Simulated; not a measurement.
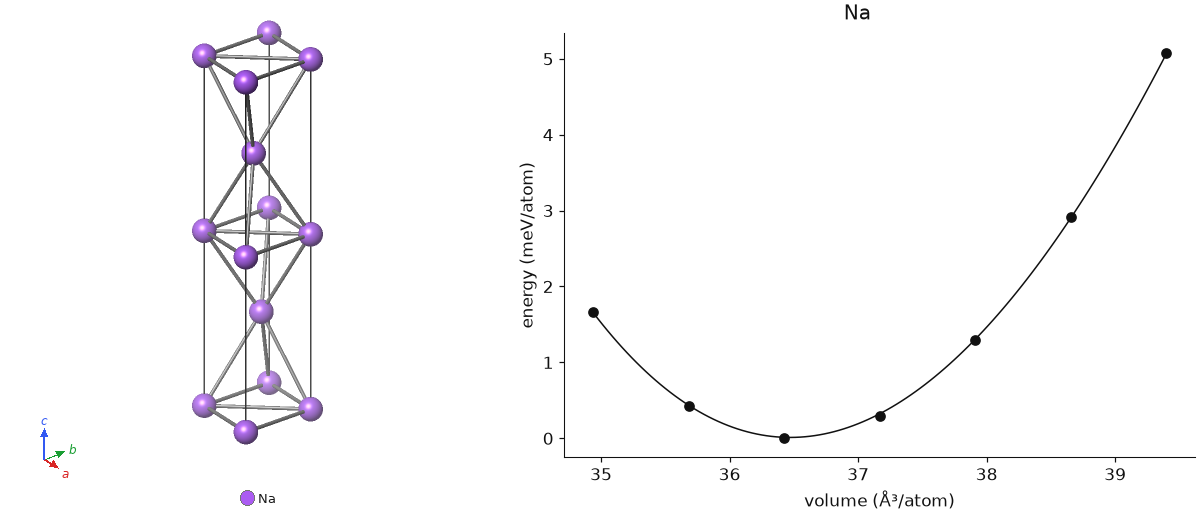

The plot gives the computed energy against volume for Na, space group P6_3/mmc (No. 194). The conventional cell is drawn beside the plot.

Starting cell:
```
Na
1.0
     3.70038    0.00000    0.00000
    -1.85019    3.20463    0.00000
     0.00000    0.00000   12.53732
Na
4
Direct
  0.66667 0.33333 0.75000
  0.00000 0.00000 0.50000
  0.33333 0.66667 0.25000
  0.00000 0.00000 0.00000
```

How it was computed, with an electronic-structure code: all-electron LAPW DFT, no spin polarisation; energies at scaled volumes of the given cell, shape and fractions fixed, counted from the fit's minimum, third-order Birch-Murnaghan fit. Level: PBEsol.

```json
{"setting": "k mesh", "value": "8×8×3"}
{"setting": "occupations", "value": "Fermi–Dirac"}
{"setting": "smearing width", "value": "0.05 eV"}
{"setting": "potentials", "value": "all electron LAPW, scalar relativistic"}
{"setting": "program settings", "value": "basis error eV/atom 0.001"}
```

From this curve and the settings, what does the calculation give for the pressure at the same points?

The pressure falls from 0.36 GPa at volume 34.94 Å³/atom to −0.52 GPa at 39.40 Å³/atom, and changes sign near 36.47 Å³/atom.

```json
{"volume (Å³/atom)": "34.94", "pressure (GPa)": "0.36"}
{"volume (Å³/atom)": "35.68", "pressure (GPa)": "0.18"}
{"volume (Å³/atom)": "36.42", "pressure (GPa)": "0.01"}
{"volume (Å³/atom)": "37.17", "pressure (GPa)": "-0.14"}
{"volume (Å³/atom)": "37.91", "pressure (GPa)": "-0.28"}
{"volume (Å³/atom)": "38.65", "pressure (GPa)": "-0.41"}
{"volume (Å³/atom)": "39.40", "pressure (GPa)": "-0.52"}
```

Limits of the calculation: the atomic fractions, and in a volume scan the shape, are frozen while scaling, which makes layered, chain and framework solids too stiff.

Cost: the PBEsol equation of state behind this (4 atoms in its input) took 13 s of wall time on 2 threads of Arm Neoverse V1. The host was shared with other jobs. The program was a development build.
